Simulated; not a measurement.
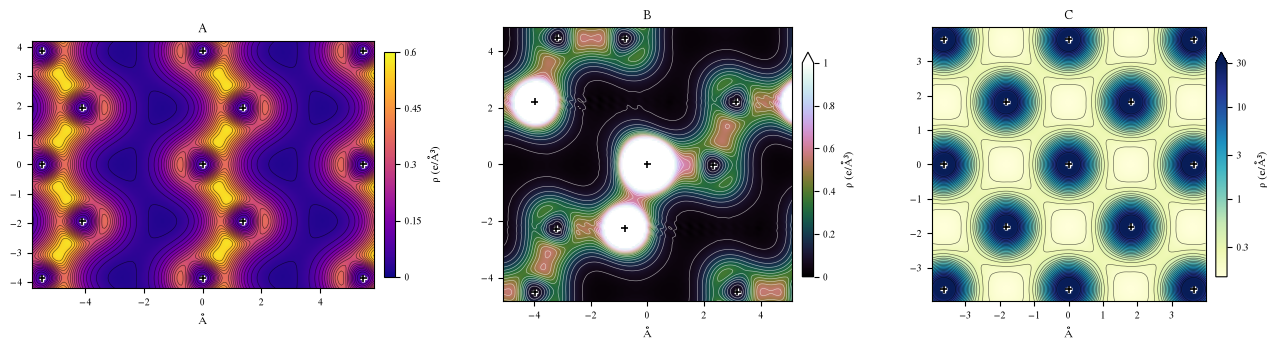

The valence pseudo-density of 3 systems, each on a plane through atoms (crosses mark nuclei in the plane).

All numbers below come from DFT PBE, scalar-relativistic, plane waves, PAW.

System 1: Cu, the (001) plane of the conventional cell. Space group Fm-3m; computed without spin polarisation.

```xyz
4
Lattice="3.6297 0.0000 0.0000 0.0000 3.6297 0.0000 0.0000 0.0000 3.6297" Properties=species:S:1:pos:R:3 pbc="T T T"
Cu    0.0000    0.0000    0.0000
Cu    1.8149    1.8149    0.0000
Cu    1.8149    0.0000    1.8149
Cu    0.0000    1.8149    1.8149
```

System 2: Si, the (110) plane of the conventional cell. Space group Fd-3m; a cell that goes back to a database of computed crystals (as listed there, or changed since), not necessarily the ambient phase.

```
Si
1.0
     5.47009    0.00000    0.00000
     0.00000    5.47009    0.00000
     0.00000    0.00000    5.47009
Si
8
Direct
  0.25000 0.25000 0.25000
  0.75000 0.75000 0.25000
  0.75000 0.25000 0.75000
  0.25000 0.75000 0.75000
  0.00000 0.00000 0.00000
  0.50000 0.50000 0.00000
  0.50000 0.00000 0.50000
  0.00000 0.50000 0.50000
```

System 3: Si$_{27}$Ge$_{4}$Ru (cell with a defect), the (101̄) plane of the calculation cell. The program warned that a starting moment wasn't kept; spin-polarised, but the moments vanished.

Question: Which map belongs to which system?

Answer: Panel A is system 2, Si: the plane holds Si. Si–Si (2.37 Å): ρ is about 0.56 e/Å³ halfway. Panel B is system 3, Si$_{27}$Ge$_{4}$Ru: the plane holds Ru, Si and Ge. Si–Ru (2.33 Å): ρ at the midpoint is about 0.7 e/Å³. Panel C is system 1, Cu: the plane holds Cu. Cu–Cu (2.57 Å): the density is about 0.26 e/Å³ at the midpoint.

Wall-clock times: PBE cell relaxation (2 runs), 0.37 to 4.4 s each on 1 to 8 threads; PBE relaxation (32 atoms), 39 s on 4 threads. They ran on AMD EPYC 9R45 (Zen 5). Launch command of the longest: `dft run input.yaml --threads 4 --pin off --max-ram 10240MiB --backend cpu --events-out ev --progress --plain --runs-dir out`. This isn't a like-for-like benchmark. The hosts were shared, so the times are rough. The program was a development build.
